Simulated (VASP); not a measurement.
System: monoclinic ZrO2, space group P2_1/c (No. 14), 12 atoms in the cell.

```cif
data_structure
_symmetry_space_group_name_H-M 'P 1'
_symmetry_Int_Tables_number 1
_cell_length_a 5.1265
_cell_length_b 5.2164
_cell_length_c 5.2929
_cell_angle_alpha 90.000
_cell_angle_beta 99.537
_cell_angle_gamma 90.000
_cell_volume 139.59
loop_
_atom_site_label
_atom_site_type_symbol
_atom_site_fract_x
_atom_site_fract_y
_atom_site_fract_z
_atom_site_occupancy
Zr1 Zr 0.27726 0.04294 0.20949 1
Zr2 Zr 0.72274 0.54294 0.29051 1
Zr3 Zr 0.72274 0.95706 0.79051 1
Zr4 Zr 0.27726 0.45706 0.70949 1
O1 O 0.07110 0.33839 0.33984 1
O2 O 0.92890 0.83839 0.16016 1
O3 O 0.92890 0.66161 0.66016 1
O4 O 0.07110 0.16161 0.83984 1
O5 O 0.44837 0.75789 0.48004 1
O6 O 0.55163 0.25789 0.01996 1
O7 O 0.55163 0.24211 0.51996 1
O8 O 0.44837 0.74211 0.98004 1
```

Level of theory: PBEsol, VASP PAW PBE potentials, release 64 (Zr_sv, O), no spin polarisation, no spin-orbit coupling, 4×4×4 k mesh, 520 eV cutoff; code VASP 6.6.1.

What will the band structure look like? The path is Γ–Y–H–C–E–M1–A–X–H1|M–D–Z|Y–D.

A wide-gap semiconductor or insulator. The gap along this path is 3.58 eV, from the valence-band top at Γ to the conduction-band bottom at X; the smallest direct gap, between X and H1, is only slightly larger at 3.63 eV. At X the top valence band lies only 0.08 eV lower. The top valence level at Γ is a single band, not degenerate (spin aside). The next level lies only 0.18 eV lower. The top valence band spans 0.7 eV and the lowest conduction band 0.9 eV. The direct gaps are 4.04 eV at H, 4.25 eV at C and 4.87 eV at A.

The PAW data sets were made with another functional. LDA, GGA and most meta-GGA functionals understate gaps. The cell was derived from a database entry in an earlier step, so it needn't be the measured one. In reduced coordinates of the cell that was run, Y is (0, 0, 0.5), H is (−0.432, 0, 0.574), C is (−0.5, 0, 0.5), E is (−0.5, 0.5, 0.5), M1 is (−0.568, 0.5, 0.426), A is (−0.5, 0.5, 0), X is (−0.5, 0, 0), H1 is (−0.568, 0, 0.426), M is (−0.432, 0.5, 0.574), D is (0, 0.5, 0.5) and Z is (0, 0.5, 0).

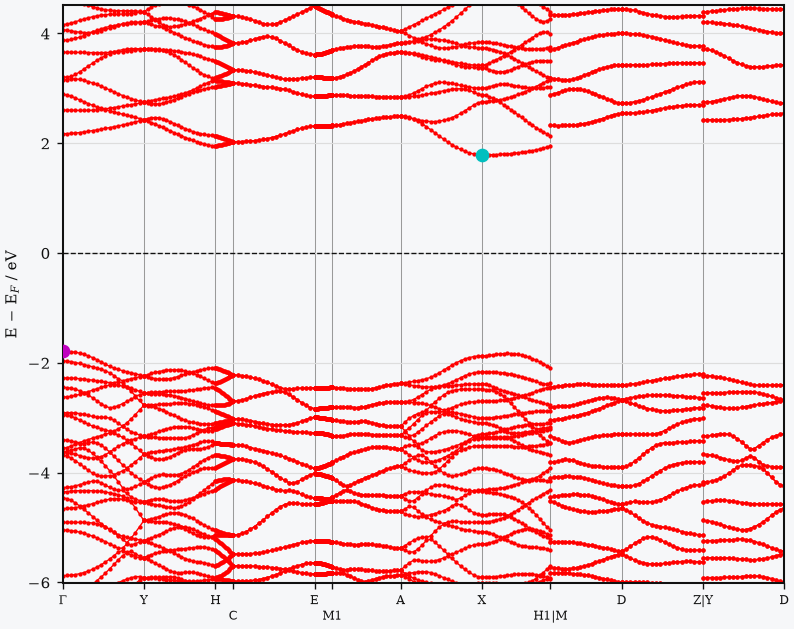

Band structure. Energies are counted from the Fermi level, put mid-gap where there is a gap.

Cost: the PBEsol band structure behind this (12 atoms in its input) took 17 min (wall time) on one MPI rank of Intel Xeon Platinum 8488C (Sapphire Rapids). Launch command: `mpirun -np 1 vasp_std > vasp.out`. The host was shared with other jobs.
